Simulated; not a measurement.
A structure file:

```yaml
crystal:
  lattice:
    - [3.56230, 0.00000, 0.00000]
    - [-1.78115, 3.08504, 0.00000]
    - [0.00000, 0.00000, 5.56540]
  atoms:
    - { symbol: Zr, position: [0.00000, 0.00000, 0.00000] }
    - { symbol: S, position: [0.33333, 0.66667, 0.23664] }
    - { symbol: S, position: [0.66667, 0.33333, 0.76336] }
```

Interpret the file: composition, symmetry and coordination.

Answer. The stoichiometry is ZrS$_{2}$. The structure has P-3m1 (No. 164) symmetry and a primitive hexagonal lattice. It belongs to the family called cadmium iodide (CdI₂, 1T) type. One cell contains 1 Zr, 2 S, 3 atoms in all. The polyhedra are ZrS6 octahedra; they share edges. Zr bonds to six S in an octahedral arrangement at 2.44 Å. S is linked to three Zr in a trigonal pyramidal arrangement at 2.44 Å. Some metal-metal contacts may not be counted. The contacts within bonding distance build ZrS2 layers parallel to (001).

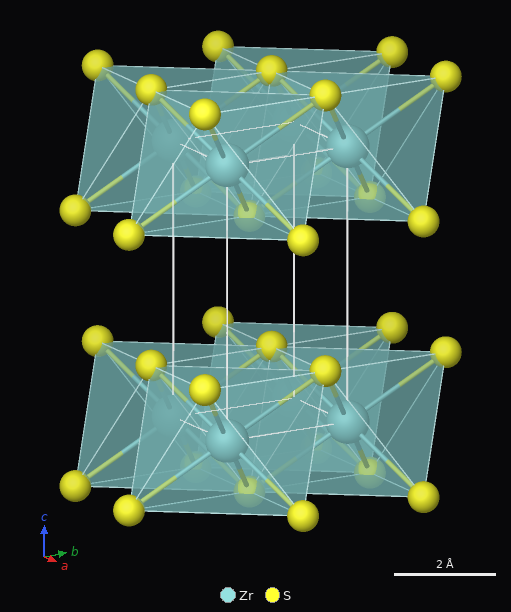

Crystal structure, polyhedral style, seen slightly off an axis. The lines enclose the conventional unit cell; boundary atoms appear with their images. A few atoms beyond the faces are included. Colours: zirconium light teal, sulfur yellow.

Provenance: a structure as deposited in the Crystallography Open Database. The cell was then strained or its atoms displaced on purpose. A calculation with the program used it as input.

At this level of theory the cell isn't at rest (compressed, at 19 GPa and forces up to 2.4 eV/Å), so its distances can differ from those at equilibrium, the more so the softer the solid.

The PBE single point behind this (3 atoms in its input) took 9.8 s on one thread (processor not recorded). Launch command: `dft run input.yaml --threads 1 --pin off --max-ram 1331MiB --backend cpu --events-out ev --progress --plain --runs-dir out`. The program was a development build.
